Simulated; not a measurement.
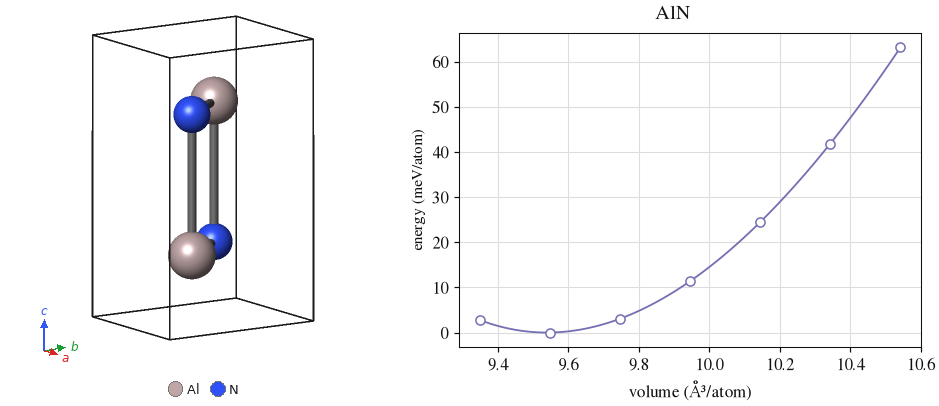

The picture above shows the energy against volume for AlN, space group P6_3/mmc (No. 194). The conventional cell is drawn beside the plot.

Cell as given: a = 3.312 Å, b = 3.312 Å, c = 4.188 Å, α = 90.00°, β = 90.00°, γ = 120.00°; 4 atoms.

Calculation: plane-wave DFT, no spin polarisation; energies at scaled volumes of the given cell, shape and fractions fixed, counted from the fit's minimum, third-order Birch-Murnaghan fit. Level: LDA.

- k mesh: 9×9×7
- occupations: Fermi–Dirac
- smearing width: 0.05 eV
- potentials: built-in PAW
- wave cutoff: 420 eV
- density cutoff: 1680 eV

Give the fitted equation-of-state parameters.

A third-order Birch–Murnaghan fit gives V0 = 9.54 Å³/atom, B0 = 226 GPa and B′ = 3.9.

Caveats: the atomic fractions, and in a volume scan the shape, are frozen while scaling, which makes layered, chain and framework solids too stiff.

Cost: a run of the LDA equation of state behind this (4 atoms in its input) needed 7.2 s (wall time) on one thread of Intel Xeon at 2.3 GHz. The host was shared, so the time is rough. The program was a development build.
